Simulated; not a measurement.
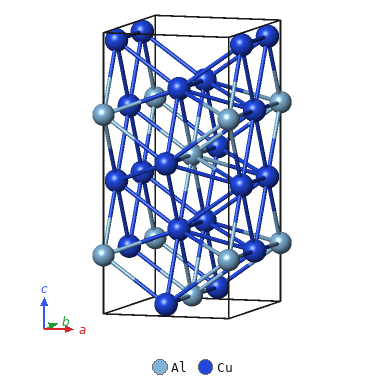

System: AlCu₃, space group Pmmn (No. 59). The picture shows the cell.

Starting cell:
```yaml
crystal:
  lattice:
    - [-4.17564, 0.00000, 0.00000]
    - [0.00000, -5.11832, 0.00000]
    - [0.00000, 0.00000, 8.94544]
  atoms:
    - { symbol: Al, position: [0.00000, 0.00000, 0.20811] }
    - { symbol: Al, position: [0.00000, 0.00000, 0.70811] }
    - { symbol: Al, position: [0.50000, 0.50000, 0.04389] }
    - { symbol: Al, position: [0.50000, 0.50000, 0.54389] }
    - { symbol: Cu, position: [0.00000, 0.50000, 0.21004] }
    - { symbol: Cu, position: [0.00000, 0.50000, 0.71004] }
    - { symbol: Cu, position: [0.50000, 0.00000, 0.04196] }
    - { symbol: Cu, position: [0.50000, 0.00000, 0.54196] }
    - { symbol: Cu, position: [0.00000, 0.74898, 0.95795] }
    - { symbol: Cu, position: [0.00000, 0.74898, 0.45795] }
    - { symbol: Cu, position: [0.00000, 0.25102, 0.95795] }
    - { symbol: Cu, position: [0.00000, 0.25102, 0.45795] }
    - { symbol: Cu, position: [0.50000, 0.75102, 0.29405] }
    - { symbol: Cu, position: [0.50000, 0.75102, 0.79405] }
    - { symbol: Cu, position: [0.50000, 0.24898, 0.29405] }
    - { symbol: Cu, position: [0.50000, 0.24898, 0.79405] }
```

How it was computed, with an electronic-structure code: rigid opening of a crystal across a plane by lengthening cell vector c along the normal, one cut a cell, unrelaxed, by plane-wave density functional theory with PAW datasets, free energies less that of the undisturbed cell; scalar-relativistic. Level: PBEsol, no spin polarisation.

- wave cutoff: 420 eV
- k mesh: 9×8×5
- occupations: Gaussian
- smearing width: 0.15 eV
- k shift: (0, 0, 0) (mesh steps)
- start: relaxed
- height of the cut: 0 (fraction of cell vector c)

Predict the separation energy and traction against opening. The opening takes the values 0.0, 0.5, 1.0, 3.0 Å.

The separation energy rises from 0.0 mJ/m² at opening 0.0 Å to 4353.4 mJ/m² at 3.0 Å. The traction goes from 0.29 GPa at opening 0.0 Å to 4.38 GPa at 3.0 Å, not monotonically, with a high of 22.15 GPa at 1.0 Å.

| opening (Å) | separation energy (mJ/m²) | traction (GPa) |
| --- | --- | --- |
| 0.0 | 0.0 | 0.29 |
| 0.5 | 707.6 | 21.15 |
| 1.0 | 1829.6 | 22.15 |
| 3.0 | 4353.4 | 4.38 |

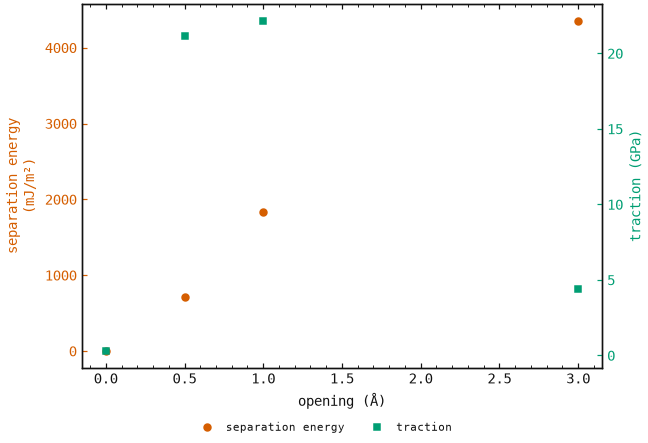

Cost: 4 of the runs behind this (PBEsol single point; inputs of 16 atoms) took 1.8 to 3.8 min of wall time each, on 2 threads of Arm Neoverse V1. Launch command: `dft run input.yaml --threads 2 --pin off --max-ram 5120MiB --backend cpu --events-out ev --progress --plain --runs-dir out`. The hosts were shared with other jobs. The program was a development build.
